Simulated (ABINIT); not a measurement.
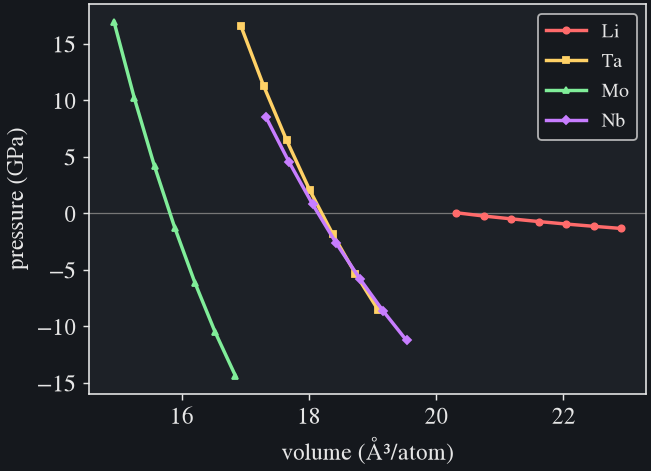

The figure shows the pressure against volume, with one curve for each element, for Li, Mo, Nb and Ta (all in space group Im-3m (No. 229)).

How it was computed, with ABINIT 10.8.3: plane-wave DFT, no spin polarisation; energies at scaled volumes of the given cell, shape and fractions fixed, counted from the fit's minimum, third-order Birch-Murnaghan fit. Level: PW91.

```tsv
setting	value
occupations	Fermi–Dirac
smearing width	0.05 eV
potentials	JTH PAW PBE v2.0
```

Settings that differ: Li: wave cutoff 408 eV, k mesh 11×11×11; Ta: wave cutoff 517 eV, k mesh 11×11×11; Mo: wave cutoff 408 eV, k mesh 12×12×12; Nb: wave cutoff 435 eV, k mesh 11×11×11.

**Order the curves by fitted bulk modulus, smallest first.**

Li 13.7, Nb 171.1, Ta 196.9, Mo 261.9 GPa.

**For Li: read off the course of the pressure.**

It falls from 0.03 GPa at volume 20.31 Å³/atom to −1.36 GPa at 22.91 Å³/atom.

**For Ta: read off the course of the pressure.**

It falls from 16.57 GPa at volume 16.93 Å³/atom to −8.60 GPa at 19.09 Å³/atom, and changes sign near 18.20 Å³/atom.

**For Mo: what does the pressure do across the range?**

It falls from 16.89 GPa at volume 14.94 Å³/atom to −14.40 GPa at 16.85 Å³/atom, and changes sign near 15.82 Å³/atom.

Keep in mind: the fit and the printed pressures may not fully agree, or the minimum may lie near the end of the range (Li); pressures at fixed basis lie under the slope of the energies.

Time and hardware: 4 timed runs behind this (PW91 equation of state) took 30 to 59 s of wall time each, on one thread of Arm Neoverse V1 or Intel Xeon at 2.7 GHz. Launch command: `abinit run.abi > log 2>&1`. The hosts were shared with other jobs.
